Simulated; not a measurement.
Consider Bi2Te2Se.

The calculation's input:

```
crystal:
  lattice:
    - [2.1393590741, 1.2476358963, 10.5855712543]
    - [-2.1393590741, 1.2476358963, 10.5855712543]
    - [0.0, -2.4952717926, 10.5855712543]
  atoms:
    - { symbol: Bi, position: [0.39172124, 0.39172124, 0.39172124] }
    - { symbol: Bi, position: [0.60827876, 0.60827876, 0.60827876] }
    - { symbol: Te, position: [0.78040487, 0.78040487, 0.78040487] }
    - { symbol: Te, position: [0.21959513, 0.21959513, 0.21959513] }
    - { symbol: Se, position: [0.0, 0.0, 0.0] }
hamiltonian:
  xc: pbe
  pseudopotentials: { kind: paw }
kpoints:
  mp_grid: { grid: [5, 5, 5] }
scf:
  occupations: { method: fermi_dirac, width: 0.05 }
output:
  forces: true
  stress: true
  eigenvalues: true
  write_density: true
  write_potential: true
  elf: true
  volumetric_format: npy
```

Run with:

```sh
dft run input.yaml --threads 2 --pin off --max-ram 5632MiB --backend cpu --events-out ev --progress --plain --runs-dir out
```

Below, planes, directions and counts refer to the conventional cell (a = 7.49 Å, b = 4.28 Å, c = 10.88 Å, α = 90.00°, β = 103.26°, γ = 90.00°).

Space group C2/m; a cell that goes back to a database of computed crystals (as listed there, or changed since), not necessarily the ambient phase.

All numbers below come from Kohn-Sham DFT of a periodic cell, PBE, built-in PAW.

### What can the converged valence pseudo-density and electron localisation function tell about the bonding?

Bi–Te (3.05 Å): ρ is about 0.3 e/Å³ halfway; the ELF peaks at about 0.65 in the valence shell of Te, 1.3 Å from its nucleus, and drops to about 0.35 between the two atoms.
Bi–Se (3.11 Å): ρ at the midpoint is about 0.21 e/Å³; the ELF is about 0.30 at the midpoint.

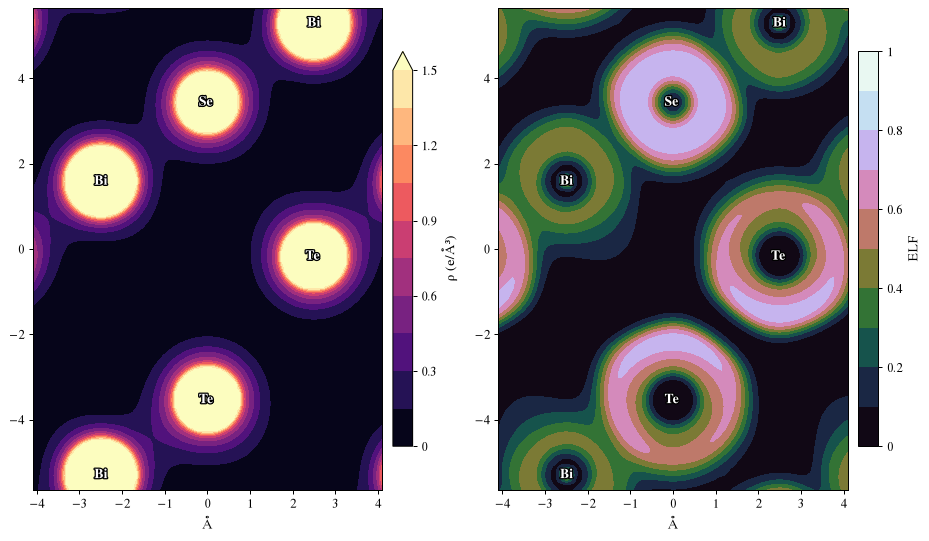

Computed valence pseudo-density and electron localisation function on the (010) plane of the conventional cell, in this order. 

In a PAW calculation such maps are meaningful between the atoms, not at the nuclei.

Cost: the PBE single point behind this (5 atoms in its input) took 16 s of wall time on 2 threads of Intel Xeon at 2.7 GHz, with a peak memory of 0.64 GiB. The host was shared, and the program was a development build.
